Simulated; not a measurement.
The input:

```yaml
crystal:
  lattice:
    - [4.9165578074, 0.0, 0.0]
    - [-2.4582789037, 4.2578639604, 0.0]
    - [0.0, 0.0, 5.4316252501]
  atoms:
    - { symbol: Si, position: [0.46879823, 0.0, 0.6666666667] }
    - { symbol: Si, position: [0.53120177, 0.53120177, 0.0] }
    - { symbol: Si, position: [0.0, 0.46879823, 0.3333333333] }
    - { symbol: O, position: [0.73143979, 0.14453836, 0.4521804] }
    - { symbol: O, position: [0.85546164, 0.58690143, 0.1188470667] }
    - { symbol: O, position: [0.41309857, 0.26856021, 0.7855137333] }
    - { symbol: O, position: [0.26856021, 0.41309857, 0.2144862667] }
    - { symbol: O, position: [0.58690143, 0.85546164, 0.8811529333] }
    - { symbol: O, position: [0.14453836, 0.73143979, 0.5478196] }
hamiltonian:
  xc: r2scan
  pseudopotentials: { kind: paw }
kpoints:
  mp_grid: { grid: [6, 6, 5] }
  band_path:
    path:
      - [[0.0, 0.0, 0.0], [0.5, 0.0, 0.0], [0.3333333333, 0.3333333333, 0.0], [0.0, 0.0, 0.0], [0.0, 0.0, 0.5], [0.5, 0.0, 0.5], [0.3333333333, 0.3333333333, 0.5], [0.0, 0.0, 0.5]]
      - [[0.5, 0.0, 0.5], [0.5, 0.0, 0.0]]
      - [[0.3333333333, 0.3333333333, 0.0], [0.3333333333, 0.3333333333, 0.5]]
    npoints: 10
scf:
  occupations: { method: fermi_dirac, width: 0.05 }
  n_extra_bands: 22
output:
  forces: true
  stress: true
  eigenvalues: true
  fatbands: true
  write_density: true
  write_potential: true
  elf: true
  volumetric_format: npy
```

System: SiO₂, space group P3_221 (No. 154), 9 atoms in the cell.

Method: r2SCAN, built-in PAW, no spin polarisation, no spin-orbit coupling, 6×6×5 k mesh, 500 eV cutoff, Fermi-Dirac smearing of 0.05 eV.

What does the calculation give for the electronic structure? The path is Γ–M–K–Γ–A–L–H–A|L–M|K–H.

An insulator. The gap along this path is 6.60 eV and indirect, from the valence-band top at K to the conduction-band bottom at Γ; the smallest direct gap is 6.88 eV, between Γ and A. At M the top valence band lies only 0.03 eV lower. The top valence level at K is a single band, not degenerate (spin aside). The top valence band spans 0.6 eV and the lowest conduction band 3.3 eV. The direct gaps are 6.90 eV at Γ, 9.97 eV at L and 9.64 eV at K.

The PAW data sets were made with another functional. LDA, GGA and most meta-GGA functionals understate gaps.

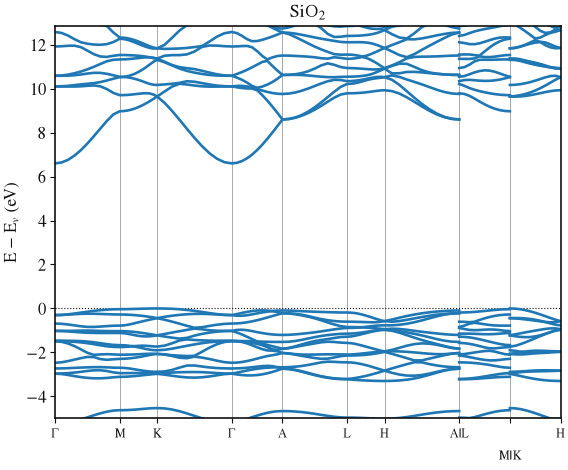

Band structure. Energies are counted from the top of the valence band.

The r2SCAN band structure behind this (9 atoms in its input) took 52 s (wall time) on 4 threads of Arm Neoverse N1, with a peak memory of 0.79 GiB. Command: `dft run input.yaml --threads 4 --pin off --max-ram 11264MiB --backend cpu --events-out ev --progress --plain --runs-dir out`. The host was shared, and the program was a development build.
